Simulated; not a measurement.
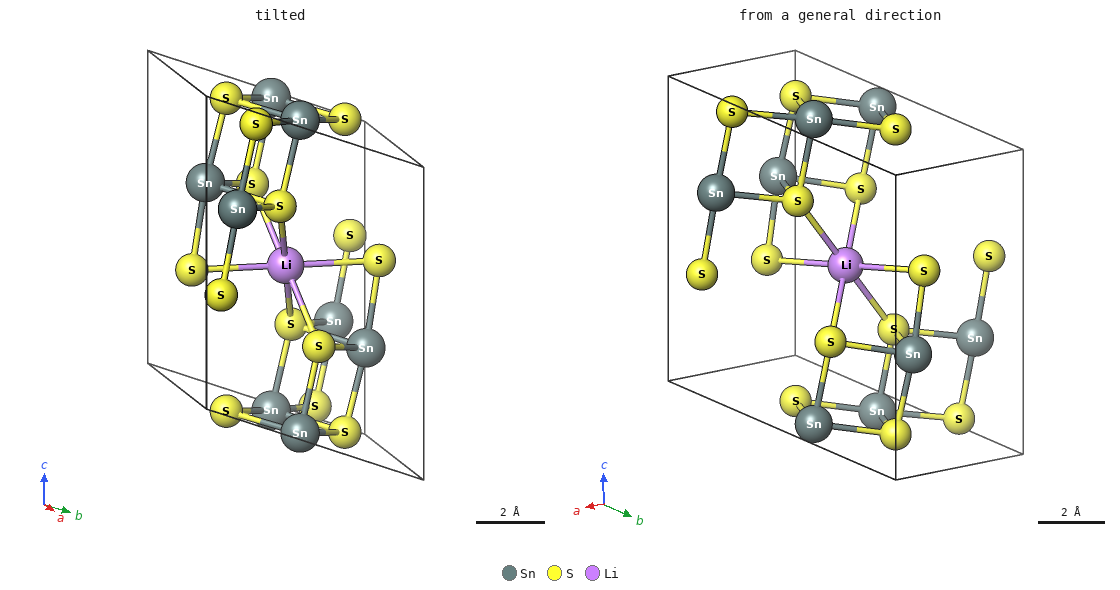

We look at a ball-and-stick model of the crystal slightly off an axis and from a general direction. The lines enclose the supercell; boundary atoms appear with their images. The host is SnS2, in a cell of 18 sites, and the cell carries a charge of +1.

### Describe the defect.

An interstitial lithium atom. It is bonded to six S in a distorted octahedral arrangement at about 2.8 Å.

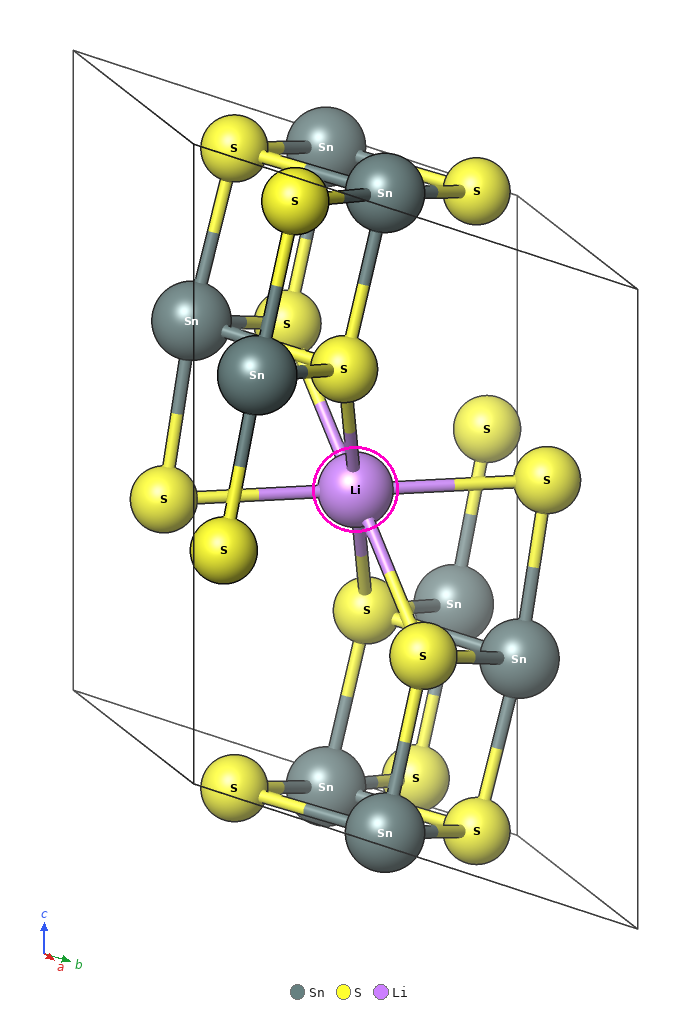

The same cell with a ring at the defect's site.

The atoms were relaxed in the host's cell with the program, DFT PBE, scalar-relativistic, plane waves, PAW.

Timing: the PBE relaxation behind this (19 atoms in its input) took 9.5 s (wall time) on 4 threads of Intel Xeon Platinum 8581C (Emerald Rapids), with a peak memory of 1.3 GiB. The machine was shared, and the program was a development build.
